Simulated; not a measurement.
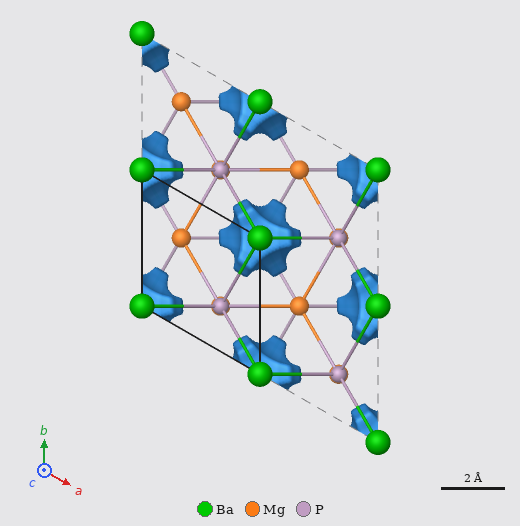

The blue surface encloses the points that the centre of a probe sphere of radius 0.50 Å can occupy in BaMg$_{2}$P$_{2}$ (P-3m1, No. 164), computed on a grid of about 0.12 Å (2×2×1 cells shown, view along the c axis; pale faces close the region where the box cuts it).

The atoms' radii are covalent radii (Cordero): Ba 2.15 Å, Mg 1.41 Å, P 1.07 Å.

The cell is taken from the input geometry of an electronic-structure calculation (not necessarily at equilibrium).

```
Ba Mg P
1.0
     4.37428    0.00000    0.00000
    -2.18714    3.78824    0.00000
     0.00000    0.00000    7.62669
Ba Mg P
1 2 2
Direct
  0.00000 0.00000 0.00000
  0.66667 0.33333 0.37814
  0.33333 0.66667 0.62186
  0.66667 0.33333 0.72125
  0.33333 0.66667 0.27875
```

**Describe the connectivity of the accessible space.**

They are isolated pockets that do not connect across cells.

**What share of the cell can the probe's centre reach?**

About 5.1 % of the volume (6.5 Å³ of 126.4 Å³).

**Give the largest included and the largest free sphere.**

The largest sphere that fits anywhere has a diameter of 2.56 Å; the largest that can travel through the crystal, about 0.6 Å.

**How does the connectivity change as the probe shrinks?**

Below a radius of about 0.32 Å the space forms a two-dimensional network in layers parallel to (001). Below a radius of about 0.30 Å the space forms a three-dimensional network. These are grid estimates, good to about 0.05 Å.

Timing: the LDA single point behind this (5 atoms in its input) took 7 s of wall time on one thread (processor not recorded). The program was a development build.
